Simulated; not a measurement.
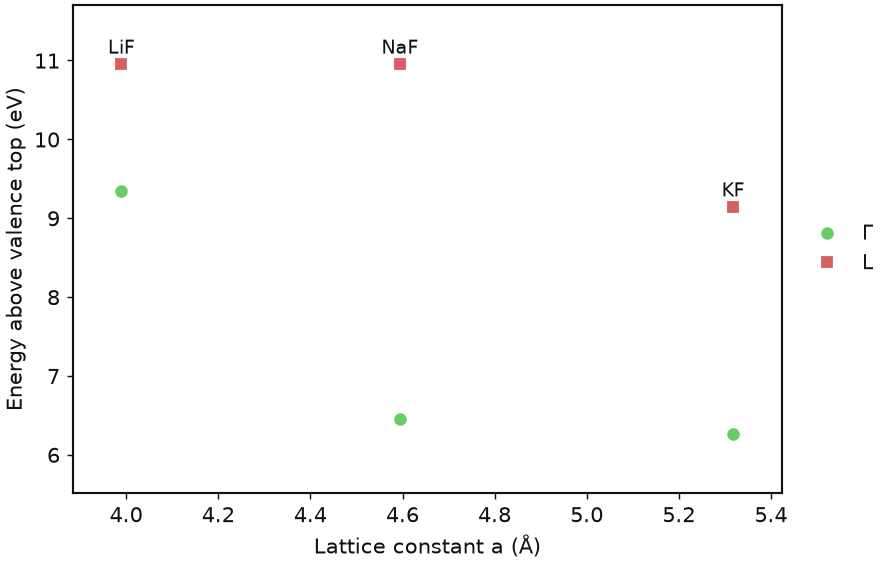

Lowest conduction level at each named k point, counted from the valence-band top at Γ, for three rocksalt crystals against the lattice constant, each in a cell relaxed with r2SCAN. All by the program with PBE, without spin-orbit coupling, no moments; potentials: built-in PAW set.

### How does the value at Γ change from Li to K?

LiF 9.35, NaF 6.46 and KF 6.26 eV: it falls at each step to the heavier element.

### With the valence top at Γ, which of these have their lowest conduction level there too?

LiF, NaF and KF (direct among these points).

```
compound  a (Å)    k mesh  Γ (eV)  L (eV)
     LiF  3.990  10×10×10    9.35   10.95
     NaF  4.594  10×10×10    6.46   10.95
      KF  5.318     8×8×8    6.26    9.14
```

LDA, GGA and most meta-GGA functionals understate gaps.

Time and hardware: 3 timed runs behind this (PBE band structure; inputs of 2 atoms) needed 0.64 to 1.8 s of wall time each, on 2 threads of Arm Neoverse N1 (where recorded). Some hosts were shared, and the program was a development build.
